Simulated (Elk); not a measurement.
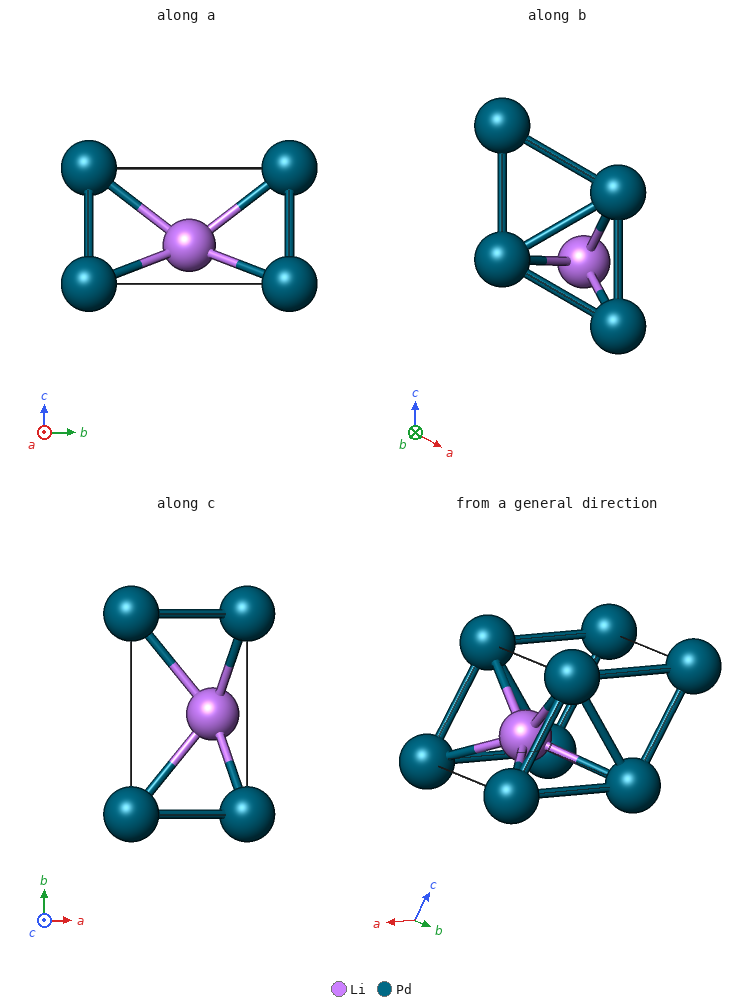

View along the a axis, along the b axis, along the c axis and from a general direction, drawn as a ball-and-stick model. The edges of the conventional unit cell are marked.

Bonds are drawn for Li–Li up to 2.94 Å, Li–Pd up to 2.87 Å, Pd–Pd up to 2.94 Å (cut-off distances).

### What is the chemical formula?

LiPd. The cell holds 1 Li, 1 Pd, counting shared atoms by their share.

### What kind of lattice is this?

Primitive monoclinic.

### Identify the space group.

Pm (No. 6), with Li on 1b and Pd on 1a.

Its origin is a structure as deposited in the Crystallography Open Database. The cell was then strained or its atoms displaced on purpose. It went into a calculation with Elk.

Cost: the Elk run behind this (2 atoms in its input) took 7.6 min on one thread (processor not recorded).
